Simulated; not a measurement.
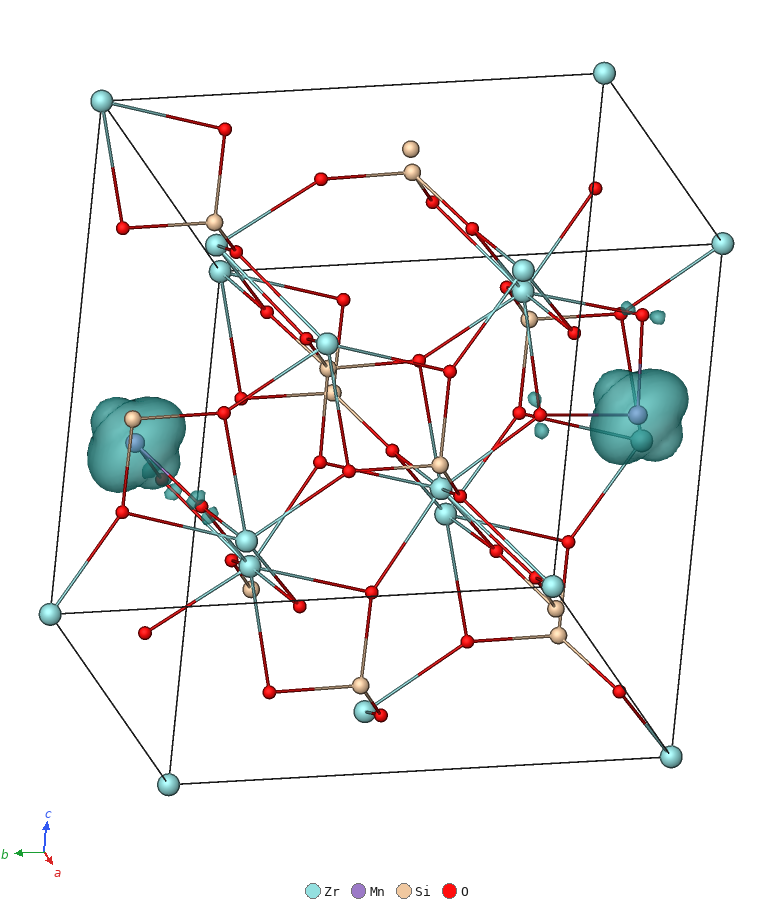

Figure. Zr8MnSi7O32 (cell with a defect). Isosurfaces of the spin density (up minus down) at +0.15 (teal) and −0.15 e/Å³ (pink), seen at an oblique angle. Sticks mark near contacts.

Spin-polarised.

Computed with DFT PBE, scalar-relativistic, plane waves, PAW.

The density is the valence pseudo-density of a PAW calculation; it isn't the true density close to the nuclei.

Q: Which atoms carry the moments, and with what signs?

A: The largest spin moments sit on Mn: +2.1 μB in one cell of 48 atoms, with smaller moments on other sites: O (up to +0.06 μB): a single local moment. The cell of the calculation (48 atoms) carries 3.0 μB of net spin moment. Only one sign reaches the isovalue.

Timing: the PBE relaxation behind this (48 atoms in its input) took 64 s on 4 threads of Intel Xeon Platinum 8488C (Sapphire Rapids), with a peak memory of 2.7 GiB. The host was shared, so the time is rough. The program was a development build.
